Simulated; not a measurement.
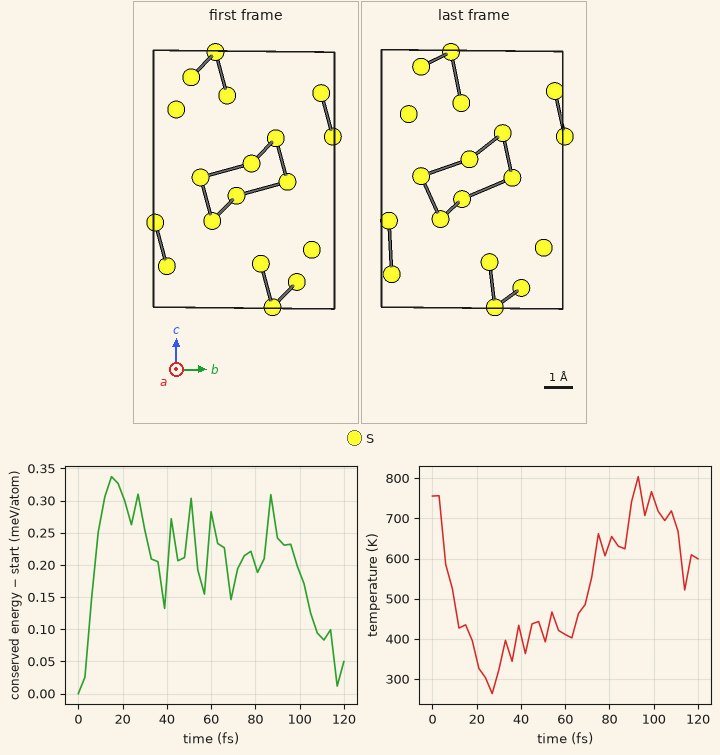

First-principles dynamics of an 18-atom cell of S (set up in R-3), 120 fs long. The picture is a ball-and-stick view of the simulation cell, seen along the a axis.

Level of theory: DFT PBE+D3(BJ), scalar-relativistic, plane waves, PAW. Settings: plane-wave cutoff 420 eV; k-point mesh 2 × 2 × 2; Fermi-Dirac smearing 0.0689 eV; volume 1.02 times that of the reference cell; Langevin thermostat and barostat (NPT); set temperature 800 K; time step 3 fs; friction 0.02 per fs; target pressure 0 GPa.

Question: Check the integration.

Answer: The conserved quantity stays between 0 and 0.34 meV per atom of its start. A straight-line fit has a slope that amounts to −0.096 meV per atom over 120 fs (0.1 % of the mean kinetic energy), and the ripple about it is 0.4 % of the kinetic energy's fluctuation. With a drift under 2 % and a ripple under 7 %, the integration is accurate. Over the second half the temperature averages 621 K (spread ±111 K). The potential energy still changes at the end, so equilibrium isn't shown. The potential energy in the second half lies on average 60.6 meV per atom above the first frame. The mean pressure there is −0.5 GPa. The volume ends +0.7 % from the start.

Run time: the PBE+D3(BJ) dynamics run behind this (18 atoms in its input) took 2.1 min (wall time) on 4 threads of Arm Neoverse V1. Launch command: `dft run input.yaml --threads 4 --pin off --max-ram 5120MiB --backend cpu --events-out ev --progress --plain --runs-dir out`. The host was shared, and the program was a development build.
